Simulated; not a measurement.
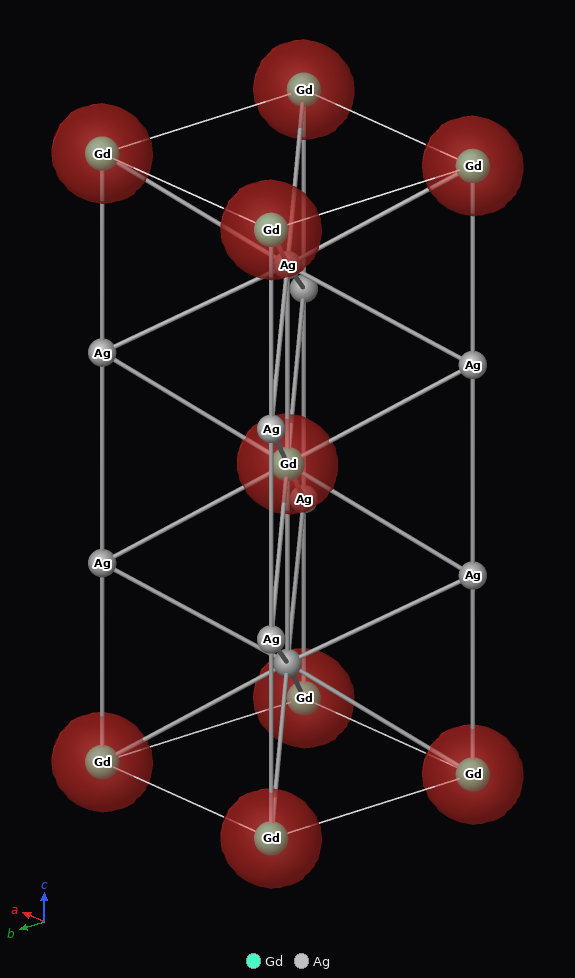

Figure. GdAg2. Isosurface of the spin density at +2 e/Å³ (red), seen at an oblique angle. Sticks mark near contacts.

Space group I4/mmm; computed pressure about 79 GPa in this cell; spin-polarised.

All numbers below come from DFT, PBEsol, PAW with the program's default frozen-core files, scalar-relativistic.

In a PAW calculation such maps are meaningful between the atoms, not at the nuclei.

```cif
data_structure
_symmetry_space_group_name_H-M 'P 1'
_symmetry_Int_Tables_number 1
_cell_length_a 3.2589
_cell_length_b 3.2589
_cell_length_c 8.1424
_cell_angle_alpha 90.000
_cell_angle_beta 90.000
_cell_angle_gamma 90.000
_cell_volume 86.47
loop_
_atom_site_label
_atom_site_type_symbol
_atom_site_fract_x
_atom_site_fract_y
_atom_site_fract_z
_atom_site_occupancy
Gd1 Gd 0.00000 0.00000 0.00000 1
Gd2 Gd 0.50000 0.50000 0.50000 1
Ag1 Ag 0.00000 0.00000 0.32700 1
Ag2 Ag 0.50000 0.50000 0.82700 1
Ag3 Ag 0.00000 0.00000 0.67300 1
Ag4 Ag 0.50000 0.50000 0.17300 1
```

> Where is the spin, and how is it ordered?

The largest spin moments sit on Gd: +6.9 μB (×2) in one cell of 6 atoms: parallel main moments, as the calculation's own cell holds one site of this kind. The cell of the calculation (3 atoms) carries 7.1 μB of net spin moment.

Cost: the run behind this (3 atoms in its input) took 41 s of wall time on 2 threads of Arm Neoverse V1, with a peak memory of 0.75 GiB. Command: `dft run input.yaml --threads 2 --pin off --max-ram 6144MiB --backend cpu --events-out ev --progress --plain --runs-dir out`. The host was shared with other jobs. The program was a development build.
